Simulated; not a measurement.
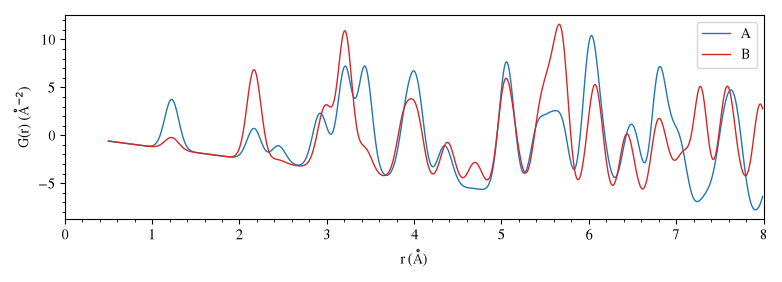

Two calculated pair distribution functions of the same structure of CoCN₂, one with X-ray weights (atomic numbers) and one with neutron weights (tabulated coherent scattering lengths, natural isotope mix where the element has one), both with peak width σ = 0.08 Å. Structure used: the input geometry of an electronic-structure calculation (not necessarily at equilibrium).

```xyz
8
Lattice="3.2129 0.0000 0.0000 -1.6064 2.7825 0.0000 0.0000 0.0000 9.3901" Properties=species:S:1:pos:R:3 pbc="T T T"
Co    0.0000    0.0000    4.6951
Co    0.0000    0.0000    0.0000
N     1.6064    0.9275    3.5729
N     0.0000    1.8550    8.2680
N     1.6064    0.9275    1.1221
N     0.0000    1.8550    5.8172
C     1.6064    0.9275    2.3475
C     0.0000    1.8550    7.0426
```

### Which curve is the neutron PDF?

Curve A is the neutron PDF and B the X-ray PDF. The weight that changes most is that of N–N (first at 2.45 Å): 0.09 for X-rays, 0.45 for neutrons.

### Give the weight with which each partial g(r) enters the total (Faber–Ziman weights, summing to 1).

```csv
pair,X-ray,neutron
Co–Co,0.33,0.01
Co–N,0.34,0.12
Co–C,0.15,0.04
N–N,0.09,0.45
N–C,0.08,0.32
C–C,0.02,0.06
```

Scattering lengths used: Co 2.49 fm, N 9.36 fm, C 6.65 fm.

The run behind this (8 atoms in its input) took 10 s of wall time on 2 threads (processor not recorded). The program was a development build.
